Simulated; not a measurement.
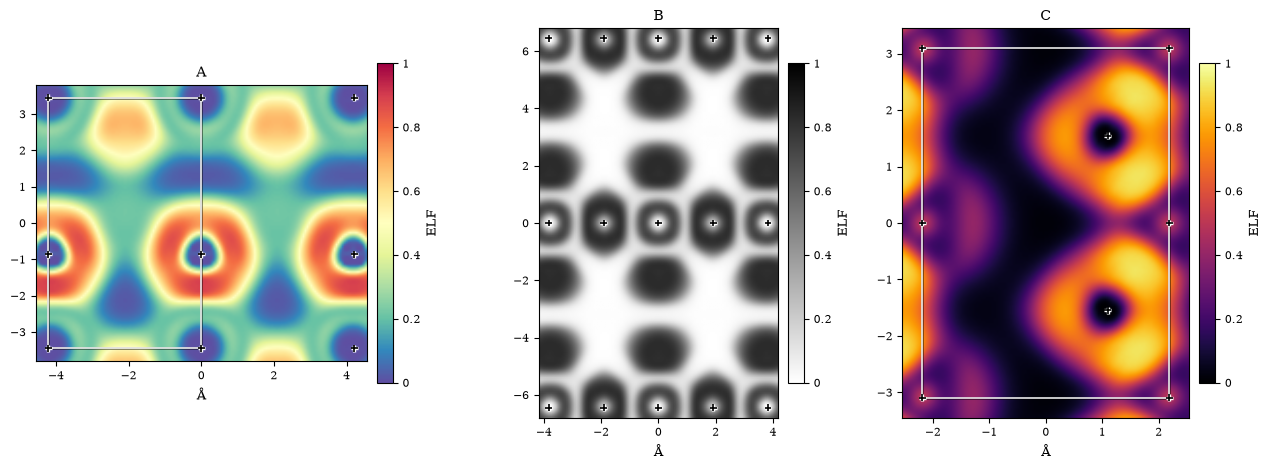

The electron localisation function of 3 systems, each on a plane through atoms (crosses mark nuclei in the plane).

Method: DFT PBE, scalar-relativistic, plane waves, PAW.

System 1: SiC, the (110) plane of the conventional cell. Space group F-43m; PAW files of the earlier set (soft_1).

System 2: InP, the (001) plane of the calculation cell. Space group P6₃mc; a structure from a database of computed crystals, not necessarily the ambient phase; PAW files of the earlier set (soft_1).

System 3: WO$_{3}$, the (110) plane of the conventional cell. Space group P6/mmm; PAW files of the earlier set (soft_1).

Which map belongs to which system?

Answer. Panel A is system 2, InP: the plane holds In and P. In–P (2.59 Å): the ELF peaks at about 0.90 in the valence shell of P, 0.8 Å from its nucleus, and is about 0.55 at the midpoint. Panel B is system 3, WO$_{3}$: the plane holds W and O. W–O (1.91 Å): the ELF peaks at about 0.80 in the valence shell of O, 0.6 Å from its nucleus, and drops to about 0.25 between the two atoms. Panel C is system 1, SiC: the plane holds Si and C. Si–C (1.90 Å): the ELF peaks at about 0.95 between the atoms, as expected for localised, covalent bonding.

Wall time of the runs: PBE cell relaxation (2 runs, 2 to 12 atoms), 7.6 to 13 s each on 1 to 4 threads; PBE single point (8 atoms), 23 s on 4 threads. They ran on various AMD EPYC and Arm Neoverse processors. This isn't a like-for-like benchmark. The hosts were shared, and the program was a development build.
